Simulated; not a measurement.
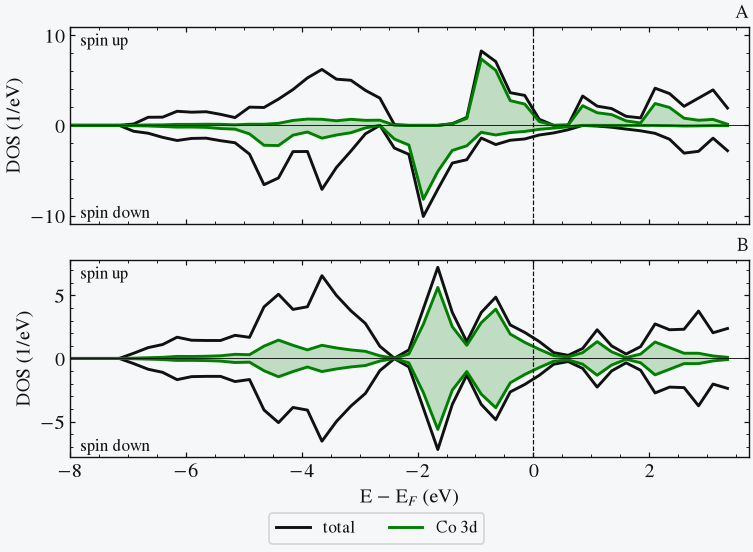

Spin-resolved densities of states of BaCoS₂, space group P2/c, 8 atoms in the cell, a database entry, rescaled, cell charge −1 e, in two magnetic states on the same cell (spin down negative; each from its own Fermi level). Level of theory: DFT with r2SCAN, PAW plane waves, spin-polarised, 4×2×4 k mesh, Fermi-Dirac smearing of 0.1 eV.

Q: Which panel is which state: antiferromagnetic and ferromagnetic?

A: A is ferromagnetic (net moment 3.7 μB, local moments 3.9 μB in all, metal); B is antiferromagnetic (net moment 0.0 μB, local moments 3.8 μB in all, metal). Unequal spin channels mark a net moment; equal ones mean that moments cancel or are absent.

Q: Which of these states is lowest in energy?

A: The two lowest lie within 3 meV an atom, the ferromagnetic one lower, which is too close to call at this level.

The cell carries a charge of -1 e on a uniform background.

Time and hardware: of two timed runs behind this (inputs of 8 atoms), the shorter needed 2 min of wall time and the longer 2.8 min, on one thread (processor not recorded). The program was a development build.
